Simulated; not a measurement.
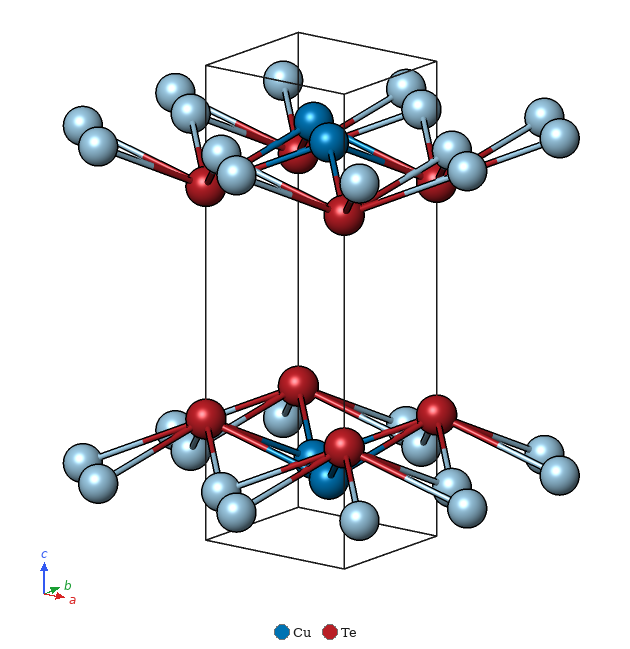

Structure drawing (ball-and-stick), viewed slightly off an axis. The parallelepiped is the conventional unit cell. The first bonded neighbours in the surrounding cells are also shown, in fainter colours. Cell: a = 4.26 Å, b = 4.26 Å, c = 8.82 Å, α = 90.00°, β = 90.00°, γ = 120.00°.

The structure was taken from a structure listed in the Materials Project. Earlier steps of the study may have refined or changed the cell and positions. It went into a calculation with the program.

**State composition, symmetry and coordination.**

The stoichiometry is Cu2Te. The lattice is primitive hexagonal and the space group P6/mmm (No. 191). The cell has 6 atoms, namely 4 Cu, 2 Te. About every Te there are six Cu at about 2.6 Å. Some metal-metal contacts may not be counted. The contacts within bonding distance build Cu2Te layers parallel to (001).

The calculation used DFT r2SCAN, scalar-relativistic, plane waves, PAW, with plane waves up to 500 eV, a 12×12×4 mesh of k-points, Gaussian smearing of 0.1 eV, no spin polarisation.

**Is the electronic structure metallic or gapped?**

No gap: in this calculation bands cross the Fermi level.

**Give the Bader charge of each element.**

Cu +0.14 e; Te -0.28 e.

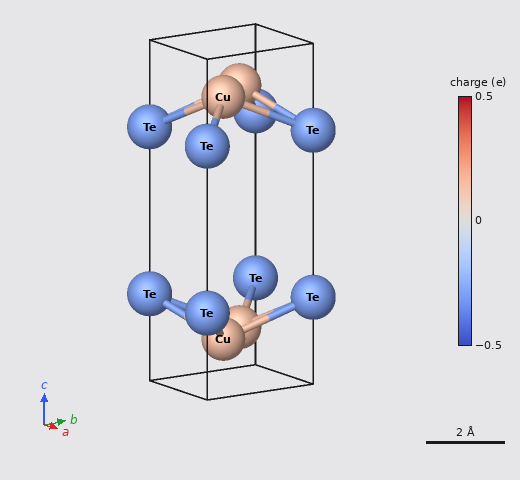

The atoms coloured by those charges. The run's cell of 6 atoms is drawn.

**Does the calculation find this structure at rest?**

Yes. All forces vanish to within 0.01 eV/Å. The pressure is 0.0 GPa, close to zero.

Run time: the r2SCAN single point behind this (6 atoms in its input) took 4.8 min of wall time on one thread of Arm Neoverse V1, with a peak memory of 1.4 GiB. The command was `dft run input.yaml --threads 1 --pin off --max-ram 2560MiB --backend cpu --events-out ev --progress --plain --runs-dir out`. The host was shared, so the time is rough. The program was a development build.
